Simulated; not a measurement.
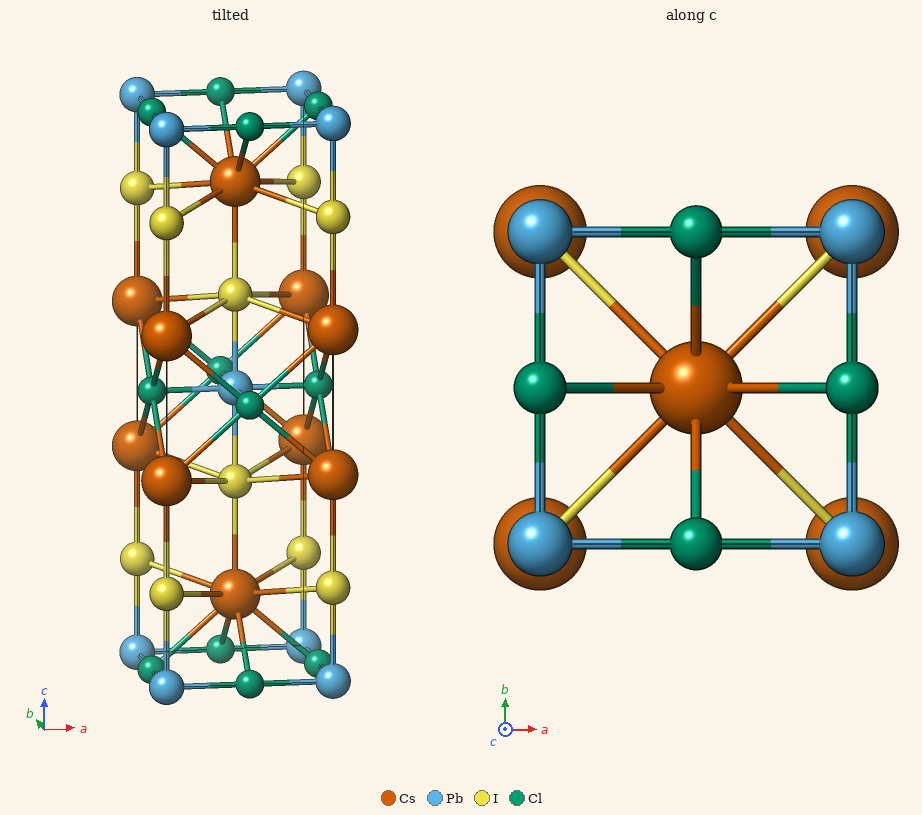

The image is a ball-and-stick drawing of a crystal, viewed slightly off an axis and along the c axis. Atoms at the boundary of the conventional unit cell (the box) are drawn once for each face, edge or corner they touch.

Cs2PbI2Cl2, space group I4/mmm (No. 139), a = 5.696 Å, b = 5.696 Å, c = 19.215 Å, α = 90.00°, β = 90.00°, γ = 90.00°. The structure was taken from a structure listed in the Materials Project. Earlier steps of the study may have refined or changed the cell and positions. It went into a calculation with the program.

This one geometry was computed with an electronic-structure code (DFT, plane waves, PAW) at three levels of theory: r2SCAN, PBE and HSE06. It was relaxed beforehand with r2SCAN.

Question: How does the band gap change with the level of theory?

Answer: PBE: a gap of 2.45 eV, direct; r2SCAN: a gap of 2.83 eV, direct; HSE06: a gap of 3.17 eV, direct.

Question: Collect the results in a table.

Answer:
| level | cutoff (eV) | k-mesh of the run's cell | gap (eV) | pressure (GPa) |
| --- | --- | --- | --- | --- |
| r2SCAN | 500 | 6×6×6 | 2.83 | 0.0 |
| PBE | 420 | 6×6×6 | 2.45 | 0.6 |
| HSE06 | 420 | 4×4×4 | 3.17 | 0.3 |

Gaps are taken on the k-mesh, the band path or extra points of each run.

Wall times with 7 atoms in the input: PBE band structure, 33 s; r2SCAN single point, 46 s; HSE06 single point, 15 min. They ran on 4 threads of Arm Neoverse N1. The times give a sense of scale, and aren't a controlled comparison. The hosts were shared, so the times are rough. The program was a development build.
